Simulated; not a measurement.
Cell and atoms:

```yaml
crystal:
  lattice:
    - [4.18010, 0.02090, 0.02090]
    - [0.02090, 4.18010, 0.02090]
    - [0.01334, 0.01334, 2.66780]
  atoms:
    - { symbol: Si, position: [0.00000, 0.00000, 0.00000] }
    - { symbol: Si, position: [0.50000, 0.50000, 0.50000] }
    - { symbol: O, position: [0.30670, 0.30670, 0.00000] }
    - { symbol: O, position: [0.19330, 0.80670, 0.50000] }
    - { symbol: O, position: [0.69330, 0.69330, 0.00000] }
    - { symbol: O, position: [0.80670, 0.19330, 0.50000] }
```

**Summarise the structure in words.**

The stoichiometry is SiO$_{2}$. Strictly the space group is C2/m (No. 12, within 0.01 Å). It is a distorted form of a primitive tetragonal structure, space group P4_2/mnm (No. 136) within 0.25 Å: rutile. Cell content 2 Si, 4 O; Z = 2. Each Si is bonded to six O in a distorted octahedral arrangement at 1.75 to 1.82 Å. O is linked to three Si at 1.75 to 1.82 Å. The bonds build a three-dimensional framework.

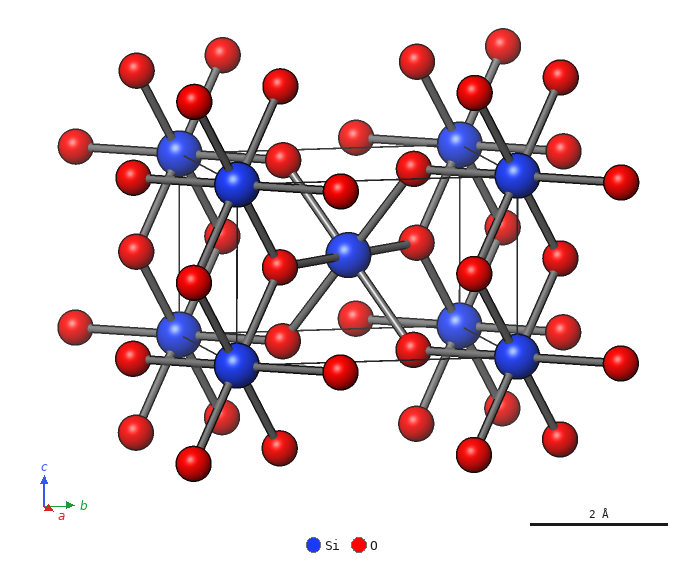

The crystal in a ball-and-stick representation, seen slightly off an axis. The unit cell is drawn as a box. Some atoms of the next cells are drawn as well. Colours: silicon blue, oxygen red.

The cell started as a structure as deposited in the Crystallography Open Database. The cell was then strained or its atoms displaced on purpose. An electronic-structure calculation with the program was run on it.

At this level of theory the cell isn't at rest (compressed, at 4 GPa), so its distances can differ from those at equilibrium, the more so the softer the solid.

Cost: the run behind this (6 atoms in its input) took 22 s (wall time) on 2 threads of Arm Neoverse V2, with a peak memory of 1 GiB. Command: `dft run input.yaml --threads 2 --pin off --max-ram 8192MiB --backend cpu --events-out ev --progress --plain --runs-dir out`. The host was shared, and the program was a development build.
